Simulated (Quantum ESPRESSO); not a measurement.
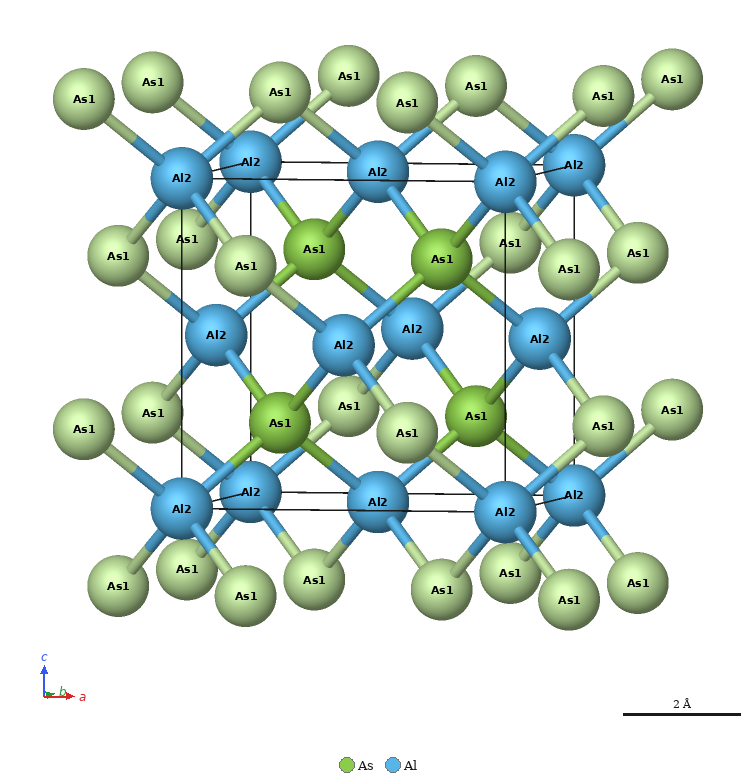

*The structure (ball-and-stick view of the cell 4 times as large as that of the calculation, set on its symmetry axes, seen at an oblique angle; neighbours outside the cell are drawn fainter; atoms are numbered from 1 in the order of the input).*

**Single-point calculation of AlAs (part 1 of 2)**

- system: AlAs (F-43m, 2 atoms in the cell)
- method: Kohn-Sham DFT of a periodic cell, PBE, GBRV 1.5 PBE, no spin polarisation (Quantum ESPRESSO 7.5)

The structure derives from an entry of the Crystallography Open Database.

**Output**
```
This program is part of the open-source Quantum ESPRESSO suite
     for quantum simulation of materials; please cite
         "P. Giannozzi et al., J. Phys.:Condens. Matter 21 395502 (2009);
         "P. Giannozzi et al., J. Phys.:Condens. Matter 29 465901 (2017);
         "P. Giannozzi et al., J. Chem. Phys. 152 154105 (2020);
          URL
     in publications or presentations arising from this work. More details at

     Message from routine setup:
     using ibrav=0 with symmetry is DISCOURAGED, use correct ibrav instead

     G-vector sticks info
     --------------------
     sticks:   dense  smooth     PW     G-vecs:    dense   smooth      PW
     Sum        1417     703    211                35341    12387    2109

     Using Slab Decomposition

     bravais-lattice index     =            0
     lattice parameter (alat)  =       7.5642  a.u.
     unit-cell volume          =     306.0343 (a.u.)^3
     number of atoms/cell      =            2
     number of atomic types    =            2
     number of electrons       =         8.00
     number of Kohn-Sham states=            9
     kinetic-energy cutoff     =      45.0000  Ry
     charge density cutoff     =     360.0000  Ry
     scf convergence threshold =      4.0E-10
     mixing beta               =       0.5000
     number of iterations used =            8  plain     mixing
     Exchange-correlation= SLA  PW   PBE  PBE
                           (   1   4   3   4   0   0   0)

     celldm(1)=   7.564177  celldm(2)=   0.000000  celldm(3)=   0.000000
     celldm(4)=   0.000000  celldm(5)=   0.000000  celldm(6)=   0.000000

     crystal axes: (cart. coord. in units of alat)
               a(1) = (   0.000000   0.707107   0.707107 )
               a(2) = (   0.707107   0.000000   0.707107 )
               a(3) = (   0.707107   0.707107   0.000000 )

     reciprocal axes: (cart. coord. in units 2 pi/alat)
               b(1) = ( -0.707107  0.707107  0.707107 )
               b(2) = (  0.707107 -0.707107  0.707107 )
               b(3) = (  0.707107  0.707107 -0.707107 )

     PseudoPot. # 1 for As read from file:
     as_pbe_v1.uspp.F.UPF
     Pseudo is Ultrasoft + core correction, Zval =  5.0
     Generated by new atomic code, or converted to UPF format
     Using radial grid of  875 points,  6 beta functions with:
                l(1) =   0
                l(2) =   0
                l(3) =   1
                l(4) =   1
                l(5) =   2
                l(6) =   2
     Q(r) pseudized with  8 coefficients,  rinner =    1.300   1.300   1.300
                                                       1.300   1.300

     PseudoPot. # 2 for Al read from file:
     al_pbe_v1.uspp.F.UPF
     Pseudo is Ultrasoft + core correction, Zval =  3.0
     Generated by new atomic code, or converted to UPF format
     Using radial grid of  893 points,  3 beta functions with:
                l(1) =   0
                l(2) =   1
                l(3) =   2
     Q(r) pseudized with  8 coefficients,  rinner =    0.900   0.900   0.900
                                                       0.900   0.900

     atomic species   valence    mass     pseudopotential
     As                5.00    74.92160     As( 1.00)
     Al                3.00    26.98150     Al( 1.00)

     24 Sym. Ops. (no inversion) found

   Cartesian axes

     site n.     atom                  positions (alat units)
         1        As     tau(   1) = (   1.0606602   1.0606602   1.0606602  )
         2        Al     tau(   2) = (   0.0000000   0.0000000   0.0000000  )

     number of k points=    56  Fermi-Dirac smearing, width (Ry)=  0.0073
                       cart. coord. in units 2pi/alat
        k(    1) = (   0.0000000   0.0000000   0.0000000), wk =   0.0015026
        k(    2) = (   0.0642824   0.0642824  -0.0642824), wk =   0.0120210
        k(    3) = (   0.1285649   0.1285649  -0.1285649), wk =   0.0120210
        k(    4) = (   0.1928473   0.1928473  -0.1928473), wk =   0.0120210
        k(    5) = (   0.2571297   0.2571297  -0.2571297), wk =   0.0120210
        k(    6) = (   0.3214122   0.3214122  -0.3214122), wk =   0.0120210
        k(    7) = (   0.1285649   0.0000000  -0.0000000), wk =   0.0090158
        k(    8) = (   0.1928473   0.0642824  -0.0642824), wk =   0.0360631
        k(    9) = (   0.2571297   0.1285649  -0.1285649), wk =   0.0360631
        k(   10) = (   0.3214122   0.1928473  -0.1928473), wk =   0.0360631
        k(   11) = (   0.3856946   0.2571297  -0.2571297), wk =   0.0360631
        k(   12) = (  -0.2571297  -0.3856946   0.3856946), wk =   0.0360631
        k(   13) = (  -0.1928473  -0.3214122   0.3214122), wk =   0.0360631
        k(   14) = (  -0.1285649  -0.2571297   0.2571297), wk =   0.0360631
        k(   15) = (  -0.0642824  -0.1928473   0.1928473), wk =   0.0360631
        k(   16) = (  -0.0000000  -0.1285649   0.1285649), wk =   0.0180316
        k(   17) = (   0.2571297   0.0000000  -0.0000000), wk =   0.0090158
        k(   18) = (   0.3214122   0.0642824  -0.0642824), wk =   0.0360631
        k(   19) = (   0.3856946   0.1285649  -0.1285649), wk =   0.0360631
        k(   20) = (   0.4499770   0.1928473  -0.1928473), wk =   0.0360631
        k(   21) = (  -0.1928473  -0.4499770   0.4499770), wk =   0.0360631
        k(   22) = (  -0.1285649  -0.3856946   0.3856946), wk =   0.0360631
        k(   23) = (  -0.0642824  -0.3214122   0.3214122), wk =   0.0360631
        k(   24) = (   0.0000000  -0.2571297   0.2571297), wk =   0.0180316
        k(   25) = (   0.3856946   0.0000000  -0.0000000), wk =   0.0090158
        k(   26) = (   0.4499770   0.0642824  -0.0642824), wk =   0.0360631
        k(   27) = (   0.5142595   0.1285649  -0.1285649), wk =   0.0360631
        k(   28) = (  -0.1285649  -0.5142595   0.5142595), wk =   0.0360631
        k(   29) = (  -0.0642824  -0.4499770   0.4499770), wk =   0.0360631
        k(   30) = (  -0.0000000  -0.3856946   0.3856946), wk =   0.0180316
        k(   31) = (   0.5142595   0.0000000  -0.0000000), wk =   0.0090158
        k(   32) = (   0.5785419   0.0642824  -0.0642824), wk =   0.0360631
        k(   33) = (  -0.0642824  -0.5785419   0.5785419), wk =   0.0360631
        k(   34) = (  -0.0000000  -0.5142595   0.5142595), wk =   0.0180316
        k(   35) = (   0.6428243  -0.0000000   0.0000000), wk =   0.0090158
        k(   36) = (  -0.0000000  -0.6428243   0.6428243), wk =   0.0180316
        k(   37) = (   0.2571297   0.1285649   0.0000000), wk =   0.0360631
        k(   38) = (   0.3214122   0.1928473  -0.0642824), wk =   0.0721262
        k(   39) = (   0.3856946   0.2571297  -0.1285649), wk =   0.0721262
        k(   40) = (  -0.2571297  -0.3856946   0.5142595), wk =   0.0721262
        k(   41) = (   0.3856946   0.1285649  -0.0000000), wk =   0.0360631
        k(   42) = (   0.4499770   0.1928473  -0.0642824), wk =   0.0721262
        k(   43) = (  -0.1928473  -0.4499770   0.5785419), wk =   0.0721262
        k(   44) = (  -0.1285649  -0.3856946   0.5142595), wk =   0.0721262
        k(   45) = (  -0.0642824  -0.3214122   0.4499770), wk =   0.0721262
        k(   46) = (   0.0000000  -0.2571297   0.3856946), wk =   0.0360631
        k(   47) = (   0.5142595   0.1285649   0.0000000), wk =   0.0360631
        k(   48) = (  -0.1285649  -0.5142595   0.6428243), wk =   0.0721262
        k(   49) = (  -0.0642824  -0.4499770   0.5785419), wk =   0.0721262
        k(   50) = (   0.0000000  -0.3856946   0.5142595), wk =   0.0360631
        k(   51) = (  -0.0642824  -0.5785419   0.7071068), wk =   0.0360631
        k(   52) = (  -0.0000000  -0.5142595   0.6428243), wk =   0.0360631
        k(   53) = (  -0.1928473  -0.4499770   0.7071068), wk =   0.0360631
        k(   54) = (  -0.1285649  -0.3856946   0.6428243), wk =   0.0721262
        k(   55) = (  -0.0642824  -0.4499770   0.7071068), wk =   0.0360631
        k(   56) = (   0.0000000  -0.3856946   0.6428243), wk =   0.0360631

     Dense  grid:    35341 G-vectors     FFT dimensions: (  45,  45,  45)

     Smooth grid:    12387 G-vectors     FFT dimensions: (  36,  36,  36)

     Initial potential from superposition of free atoms

     starting charge       7.9973, renormalised to       8.0000
     Starting wfcs are    8 randomized atomic wfcs +    1 random wfcs

     Self-consistent Calculation

     iteration #  1     ecut=    45.00 Ry     beta= 0.50
     Davidson diagonalization with overlap
     ethr =  1.00E-02,  avg # of iterations =  6.2

     Threshold (ethr) on eigenvalues was too large:
     Diagonalizing with lowered threshold

     Davidson diagonalization with overlap
     ethr =  8.15E-04,  avg # of iterations =  1.0

     total energy              =     -47.04291729 Ry
     estimated scf accuracy    <       0.06567194 Ry

     iteration #  2     ecut=    45.00 Ry     beta= 0.50
     Davidson diagonalization with overlap
     ethr =  8.21E-04,  avg # of iterations =  1.0

     total energy              =     -47.05015592 Ry
     estimated scf accuracy    <       0.00630075 Ry

     iteration #  3     ecut=    45.00 Ry     beta= 0.50
     Davidson diagonalization with overlap
     ethr =  7.88E-05,  avg # of iterations =  2.7

     total energy              =     -47.05027806 Ry
     estimated scf accuracy    <       0.00103204 Ry

     iteration #  4     ecut=    45.00 Ry     beta= 0.50
     Davidson diagonalization with overlap
     ethr =  1.29E-05,  avg # of iterations =  3.4

     total energy              =     -47.05031689 Ry
     estimated scf accuracy    <       0.00000523 Ry

     iteration #  5     ecut=    45.00 Ry     beta= 0.50
     Davidson diagonalization with overlap
     ethr =  6.54E-08,  avg # of iterations =  5.3

     total energy              =     -47.05032838 Ry
     estimated scf accuracy    <       0.00000050 Ry

     iteration #  6     ecut=    45.00 Ry     beta= 0.50
     Davidson diagonalization with overlap
     ethr =  6.29E-09,  avg # of iterations =  3.1

     total energy              =     -47.05032859 Ry
     estimated scf accuracy    <       0.00000004 Ry

     iteration #  7     ecut=    45.00 Ry     beta= 0.50
     Davidson diagonalization with overlap
     ethr =  5.23E-10,  avg # of iterations =  3.8

     total energy              =     -47.05032861 Ry
     estimated scf accuracy    <          6.1E-10 Ry

     iteration #  8     ecut=    45.00 Ry     beta= 0.50
     Davidson diagonalization with overlap
     ethr =  7.64E-12,  avg # of iterations =  4.4

     End of self-consistent calculation

          k = 0.0000 0.0000 0.0000 (  1471 PWs)   bands (ev):

    -7.0106   4.8795   4.8795   4.8795   6.9134   9.1522   9.1522   9.1522
    13.7250

          k = 0.0643 0.0643-0.0643 (  1528 PWs)   bands (ev):

    -6.9289   3.9801   4.7881   4.7881   7.4931   9.3085   9.3152   9.3152
    13.5223

          k = 0.1286 0.1286-0.1286 (  1543 PWs)   bands (ev):

    -6.6925   2.5308   4.5732   4.5732   7.6612   9.6440   9.6440  10.2780
    13.1036

          k = 0.1928 0.1928-0.1928 (  1555 PWs)   bands (ev):

    -6.3334   1.1536   4.3388   4.3388   7.4033   9.7899   9.7899  11.6615
    13.3548

          k = 0.2571 0.2571-0.2571 (  1555 PWs)   bands (ev):

    -5.9275   0.0368   4.1558   4.1558   7.1548   9.6888   9.6888  12.5685
    14.4812

          k = 0.3214 0.3214-0.3214 (  1544 PWs)   bands (ev):

    -5.6293  -0.6246   4.0580   4.0580   7.0188   9.5717   9.5717  12.6589
    15.7053

          k = 0.1286 0.0000-0.0000 (  1523 PWs)   bands (ev):

    -6.9015   3.9984   4.5880   4.5880   7.8360   8.7764   9.6090   9.6090
    12.8258

          k = 0.1928 0.0643-0.0643 (  1541 PWs)   bands (ev):

    -6.7162   2.8887   4.3107   4.4137   8.2256   8.7925  10.0652  10.2290
    12.2969
```

Time and hardware: the PBE single point behind this (2 atoms in its input) needed 10 s of wall time on one thread of Intel Xeon 6975P-C (Granite Rapids). Launch command: `OMP_NUM_THREADS=1 pw.x -in pw.in > pw.out`. The host was shared with other jobs, which can slow a run.
